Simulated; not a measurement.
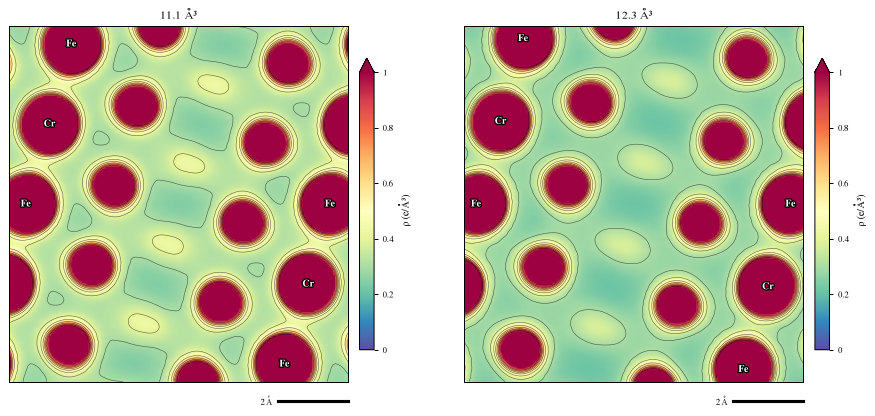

Cr3Fe. The valence charge density (pseudo) of cells scaled evenly to different volumes (given per atom above each panel), on the (111) plane of each (indices in the axes of the cell below), at one length scale and on one colour scale.

A structure from a database of computed crystals, not necessarily the ambient phase; spin-polarised.

Method: Kohn-Sham DFT of a periodic cell, PBE, built-in PAW.

The density is the valence pseudo-density of a PAW calculation; it isn't the true density close to the nuclei.

The largest cell:

```
CELL_PARAMETERS angstrom
-1.72627 1.72627 4.11522
1.72627 -1.72627 4.11522
1.72627 1.72627 -4.11522
ATOMIC_POSITIONS crystal
Fe 0.00000 0.00000 0.00000
Cr 0.25000 0.75000 0.50000
Cr 0.75000 0.25000 0.50000
Cr 0.50000 0.50000 0.00000
```

| volume (Å³/atom) | Cr–Fe contact in the plane (Å) | ρ at its midpoint (e/Å³) | pressure (GPa) | largest moment (μB) | 
| --- | --- | --- | --- | --- |
| 11.11 | 2.362 | 0.435 | 10.1 | 1.20 | 
| 11.80 | 2.410 | ? | ? | ? | 
| 12.26 | 2.441 | 0.377 | −11.2 | 1.79 | 

Question: Estimate the missing row, and compare with the calculation.

Answer: Over the known rows ln ρ falls by 1.81 per Å of Cr–Fe distance (the line through the two), which gives 0.399 e/Å³ at 2.410 Å; the calculation gives 0.398 e/Å³. For the pressure, a straight line in volume between the neighbouring rows gives −2.7 GPa; the calculation gives −3.9, lower because pressure rises ever faster on compression. For the largest moment, a straight line in volume between the neighbouring rows gives 1.55 μB; the calculation gives 1.60.

Timing: 3 timed runs behind this (PBE single point; inputs of 4 atoms) took 63 to 75 s of wall time each, on 2 threads of Intel Xeon at 2.5 GHz (Skylake/Cascade Lake). Launch command: `dft run input.yaml --threads 2 --pin off --max-ram 5120MiB --backend cpu --events-out ev --progress --plain --runs-dir out`. The hosts were shared with other jobs. The program was a development build.
